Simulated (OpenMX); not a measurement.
**A series of single points on Ti**

System: Ti (P6₃/mmc, 2 atoms in the cell).
Method: Kohn-Sham DFT of a periodic cell, PBE, OpenMX 2013 PBE set, no spin polarisation (OpenMX 3.8.5).

The 7 runs differ only in the geometry, by an even scaling of the cell at fixed fractional positions. The structure derives from an entry of the Crystallography Open Database.

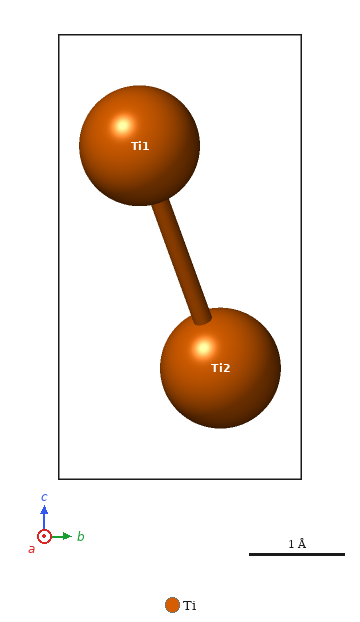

Figure 1. The structure of run 4 (ball-and-stick view of the cell of the calculation, along the a axis; atoms are numbered from 1 in the order of the input). An atom can appear more than once, as a periodic image.

## Input of run 4
```
System.CurrrentDirectory             ./
System.Name                          Ti
DATA.PATH                            ./DFT_DATA13
level.of.stdout                      1
level.of.fileout                     0
Species.Number                       1
<Definition.of.Atomic.Species
  Ti  Ti7.0-s3p2d2           Ti_PBE13
Definition.of.Atomic.Species>

Atoms.Number                         2
Atoms.SpeciesAndCoordinates.Unit     FRAC
<Atoms.SpeciesAndCoordinates
    1  Ti    0.6666666667    0.3333333333    0.7500000000   6.000  6.000
    2  Ti    0.3333333333    0.6666666667    0.2500000000   6.000  6.000
Atoms.SpeciesAndCoordinates>

Atoms.UnitVectors.Unit               Ang
<Atoms.UnitVectors
     2.9500000000    0.0000000000    0.0000000000
    -1.4750000000    2.5547749412    0.0000000000
     0.0000000000    0.0000000000    4.6800000000
Atoms.UnitVectors>

scf.XcType                           GGA-PBE
scf.SpinPolarization                 off
scf.ElectronicTemperature            580.226
scf.energycutoff                     400.0
scf.maxIter                          100
scf.EigenvalueSolver                 band
scf.Kgrid                            11 11 7
scf.Mixing.Type                      rmm-diisk
scf.Init.Mixing.Weight               0.05
scf.Min.Mixing.Weight                0.001
scf.Max.Mixing.Weight                0.3
scf.Mixing.History                   25
scf.Mixing.StartPulay                8
scf.criterion                        1.0e-8
MD.Type                              nomd
```

Command:
```bash
openmx Ti.dat -nt 1 > Ti.std
```

Run 2 has the same physical settings and fractional positions; its lattice vectors (Å) are:
```
   2.910130    0.000000    0.000000
  -1.455065    2.520247    0.000000
   0.000000    0.000000    4.616749
```

## Results, with one run withheld

```tsv
run	volume per atom (Å³)	free energy per atom, from the lowest run given (meV)
1	16.577	11.68
2	16.930	?
3	17.283	0.00
4	17.636	2.62
5	17.988	10.20
6	18.341	22.24
7	18.694	38.25
```

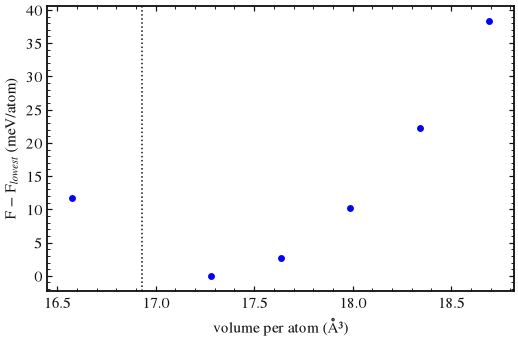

Figure 2. Free energy per atom of the runs given; the dotted line marks run 2.

Fit the runs given and predict run 2.

A cubic polynomial in V^(−2/3) (the Birch–Murnaghan form), fitted to the 6 runs given, misses them by at most 0.02 meV per atom. With x = V^(−2/3) − 0.14707 Å⁻², it reads F = 4.2052 − 3332.2 x + 6.5709e+05 x² + 2.052e+05 x³ (meV per atom). At run 2 it gives 2.80 meV per atom, and the run itself gives 2.83. The fit has its minimum at 17.282 Å³ per atom, where V d²F/dV² gives 121 GPa. Cell shape and fractional positions are held, so this is the stiffness under even scaling; the relaxed bulk modulus wasn't computed.

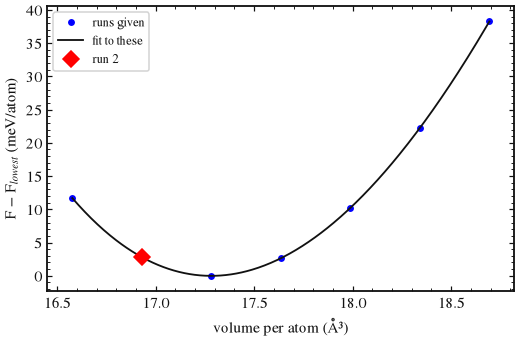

Figure 3. The fit and the withheld run.

## Some lines of the output (run 2)
```
[...]
  Cell_Volume =    228.501080003901 (Bohr^3)
        Total energy (Hartree) at MD = 1
   kloop=0
   kloop=1
   kloop=423
```

Notes: With a small basis of atomic orbitals these values can differ much from converged plane-wave results.

Cost: 7 timed runs behind this (PBE single point; inputs of 2 atoms) needed 1.9 to 2.2 min of wall time each (median 2 min), on one thread of Intel Xeon Platinum 8488C (Sapphire Rapids). The hosts were shared with other jobs, which can slow a run.
